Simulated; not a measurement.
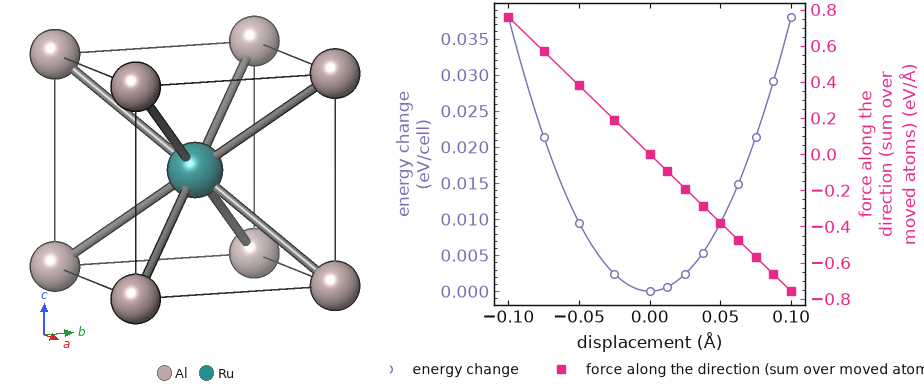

The plot gives the computed energy change and force along the direction (sum over moved atoms) against displacement for AlRu, space group Pm-3m (No. 221). The cell is drawn beside the plot.

The given structure:
```xyz
2
Lattice="2.9916 0.0000 0.0000 0.0000 2.9916 0.0000 0.0000 0.0000 2.9916" Properties=species:S:1:pos:R:3 pbc="T T T"
Al    0.0000    0.0000    0.0000
Ru    1.4958    1.4958    1.4958
```

Method: all atoms of one element of a crystal moved along a line, all else fixed, by plane-wave density functional theory with PAW datasets, free energies less that of the undisturbed cell; scalar-relativistic. Level: PBEsol, no spin polarisation.

wave cutoff 420 eV; k mesh 16×16×16; occupations Gaussian; smearing width 0.15 eV; k shift (0, 0, 0) (mesh steps); start as given; moved element Al; direction (0, 1, 0) (Cartesian unit vector).

The points at displacement −0.075, −0.025, 0.05 and 0.1 follow from computed ones by symmetry.

Question: Is the starting structure at a minimum along this coordinate?

Answer: Yes: the energy rises on both sides of the starting structure, which is therefore a minimum along this path.

Question: Read off the course of the force along the direction (sum over moved atoms).

Answer: It falls from 0.76 eV/Å at displacement −0.1000 Å to −0.76 eV/Å at 0.1000 Å, and changes sign near 0.000 Å.

Keep in mind: reference crystal is not relaxed.

Time and hardware: 9 of the runs behind this (PBEsol single point; inputs of 2 atoms) needed 3.1 to 37 s of wall time each (median 27 s), on one thread of Intel Xeon at 2.5 GHz (Skylake/Cascade Lake) or Intel Xeon at 2.7 GHz. Launch command: `dft run input.yaml --threads 1 --pin off --max-ram 2560MiB --backend cpu --events-out ev --progress --plain --runs-dir out`. The hosts were shared, so the times are rough. The program was a development build.
